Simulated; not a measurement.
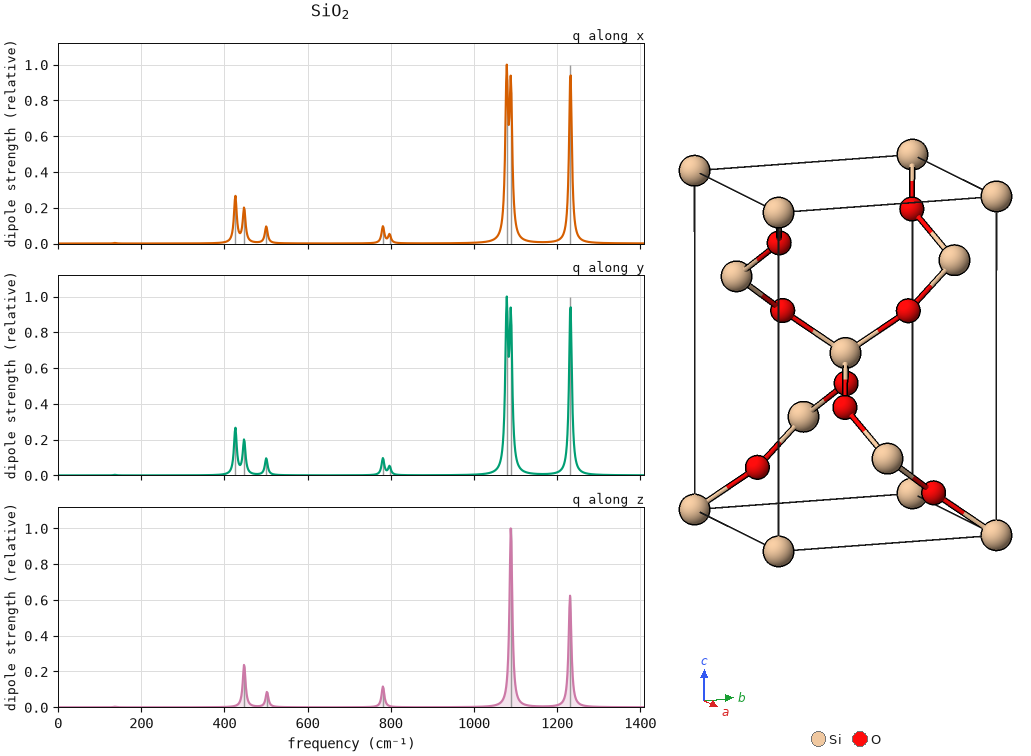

Method: optical phonons of an insulator on the approach to the zone centre along x, y and z with the field of polar modes, imaginary frequencies are negative; plane waves with PAW datasets. Level: LDA, no spin polarisation.

wave cutoff 420 eV; k mesh 8×8×8; occupations fixed; pressure 0 GPa.

Structure:
```
CELL_PARAMETERS angstrom
-2.46327 2.46327 3.64208
2.46327 -2.46327 3.64208
2.46327 2.46327 -3.64208
ATOMIC_POSITIONS crystal
Si 0.00000 0.00000 0.00000
Si 0.75000 0.25000 0.50000
O 0.97420 0.62500 0.84920
O 0.37500 0.22420 0.34920
O 0.77580 0.12500 0.15080
O 0.87500 0.02580 0.65080
```

**Figure.** Polar optical modes, transverse and longitudinal, for each direction of approach to the zone centre for SiO₂, space group I-42d (No. 122). Lines are broadened by Lorentzians of 8.1 cm⁻¹ full width; each panel is scaled to its strongest line. The conventional cell is drawn beside the plot.

Along x the polar lines lie at 426.3, 447.4, 500.6, 781.2, 797.1, 1078.8, 1088.9, 1232.2 cm⁻¹; along y the polar lines lie at 426.3, 447.4, 500.6, 781.2, 797.1, 1078.8, 1088.9, 1232.2 cm⁻¹; along z the polar lines lie at 447.4, 502.4, 781.2, 1088.9, 1231.1 cm⁻¹ (lines above 2 % of the strongest).

Time and hardware: a run of the LDA phonon calculation behind this took 3.8 min of wall time on 2 threads of Intel Xeon Platinum 8259CL (Skylake/Cascade Lake), with a peak memory of 2.1 GiB. The command was `dft run input.yaml --threads 2 --pin off --max-ram 6144MiB --backend cpu --events-out ev --progress --plain --runs-dir out`. The host was shared, so the time is rough. The program was a development build.
